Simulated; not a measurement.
```
Ta N
1.0
     3.10114    0.00000    0.00000
    -1.55057    2.68567    0.00000
     0.00000    0.00000    4.88189
Ta N
2 1
Direct
  0.66667 0.33333 0.74491
  0.33333 0.66667 0.25509
  0.00000 0.00000 0.00000
```

Space group P-3m1; a cell that goes back to a database of computed crystals (as listed there, or changed since), not necessarily the ambient phase; computed without spin polarisation.

These are results of an electronic-structure code, DFT PBE, scalar-relativistic, plane waves, PAW, not measurements.

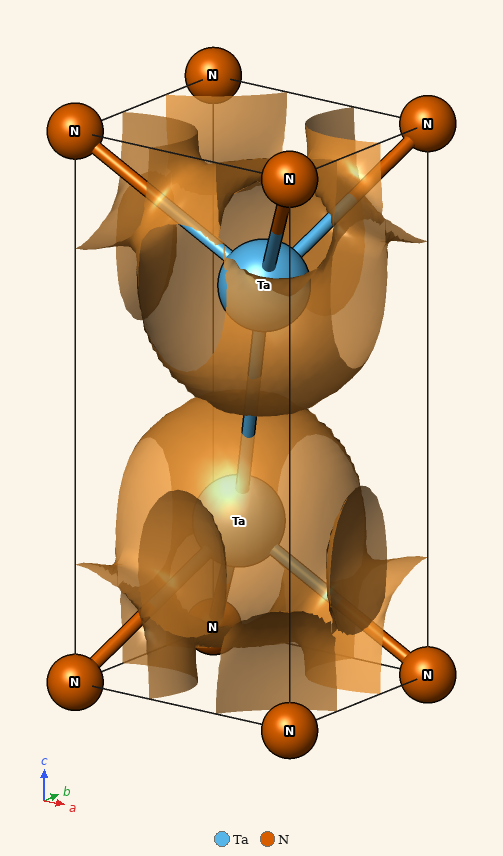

Ta$_{2}$N. Isosurface of the valence charge density (pseudo) at 0.4 e/Å³ (orange), seen slightly off an axis. Sticks mark near contacts.

The density is the valence pseudo-density of a PAW calculation; it isn't the true density close to the nuclei.

Q: Which contacts does the surface bridge?

A: At this value the density is joined into sheets; it holds about 80 % of the electrons treated as valence (semicore included). It bridges the sampled Ta–N (2.18 Å) contacts, where the density stays above the isovalue. It is pinched off along the sampled Ta–Ta (2.99 Å) and Ta–Ta (3.07 Å) contacts. On the grid the lowest density along these lines, outside the cores, is 0.58 e/Å³ (Ta–N, 2.18 Å), 0.28 e/Å³ (Ta–Ta, 2.99 Å) and 0.24 e/Å³ (Ta–Ta, 3.07 Å).

The PBE single point behind this (3 atoms in its input) took 70 s (wall time) on one thread of Intel Xeon Platinum 8375C (Ice Lake), with a peak memory of 0.82 GiB. The command was `dft run input.yaml --threads 1 --pin off --max-ram 2560MiB --backend cpu --events-out ev --progress --plain --runs-dir out`. The host was shared with other jobs. The program was a development build.
